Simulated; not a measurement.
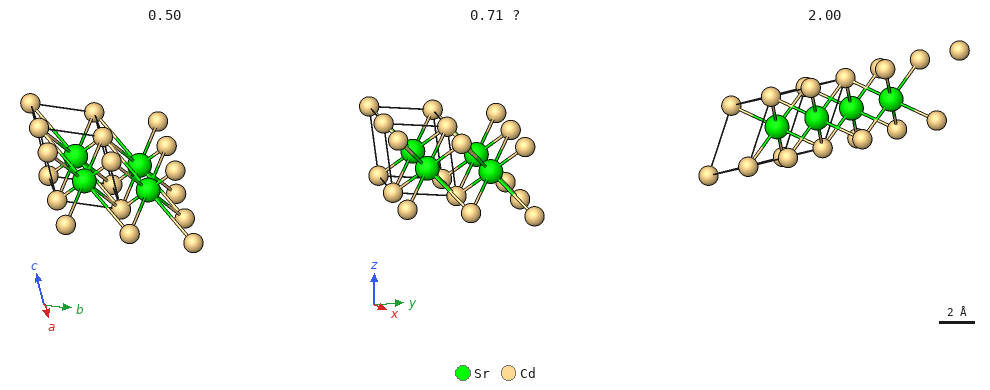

Crystalline SrCd (Pm-3m): the ratio of the cell's length along [111] to its lengths across, counted as 1 for the reference, is changed at fixed volume (a trigonal path), with the atoms kept at their fractional coordinates. x, y and z are the Cartesian axes of the input. Style: ball-and-stick. Shown: the cell of the calculation, repeated 2 × 2 × 1 with one cell outlined, slightly off an axis.

Theory: DFT PBEsol, scalar-relativistic, plane waves, PAW. Set-up: plane-wave cutoff 420 eV; k-point mesh 14 × 14 × 14; occupations gaussian; smearing width 0.15 eV; no spin polarisation. Energies (free energies at the smearing named) are counted from the cell as listed in its source, which wasn't relaxed.

```json
{"axial ratio over its reference value": "0.50", "energy change (meV/atom)": "3436"}
{"axial ratio over its reference value": "0.60", "energy change (meV/atom)": "1408"}
{"axial ratio over its reference value": "0.71", "energy change (meV/atom)": "?"}
{"axial ratio over its reference value": "0.85", "energy change (meV/atom)": "93"}
{"axial ratio over its reference value": "0.93", "energy change (meV/atom)": "16"}
{"axial ratio over its reference value": "1.00", "energy change (meV/atom)": "0"}
{"axial ratio over its reference value": "1.08", "energy change (meV/atom)": "15"}
{"axial ratio over its reference value": "1.20", "energy change (meV/atom)": "75"}
{"axial ratio over its reference value": "1.41", "energy change (meV/atom)": "194"}
{"axial ratio over its reference value": "1.70", "energy change (meV/atom)": "269"}
{"axial ratio over its reference value": "2.00", "energy change (meV/atom)": "281"}
```

Q: One row is withheld. What is its energy?

A: A straight line between the two neighbours gives 829 meV/atom. A cubic through the four nearest rows (0.50, 0.60, 0.85, 0.93) gives, with Lagrange weights, (−0.2251)(3436) + (0.7840)(1408) + (0.7260)(93) + (−0.2849)(16) = 393 meV/atom. The calculation gives 510 meV/atom, so the cubic is 117 meV/atom too low and the straight line 319 meV/atom too high, as the curve bends upwards here.

The whole profile:

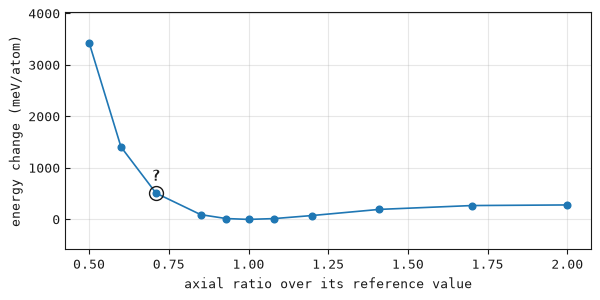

Cost: 11 of the runs behind this (PBEsol single point; inputs of 2 atoms) needed 9.1 to 21 s of wall time each (median 19 s), on one thread of Arm Neoverse V1. Launch command: `dft run input.yaml --threads 1 --pin off --max-ram 2560MiB --backend cpu --events-out ev --progress --plain --runs-dir out`. The hosts were shared, and the program was a development build.
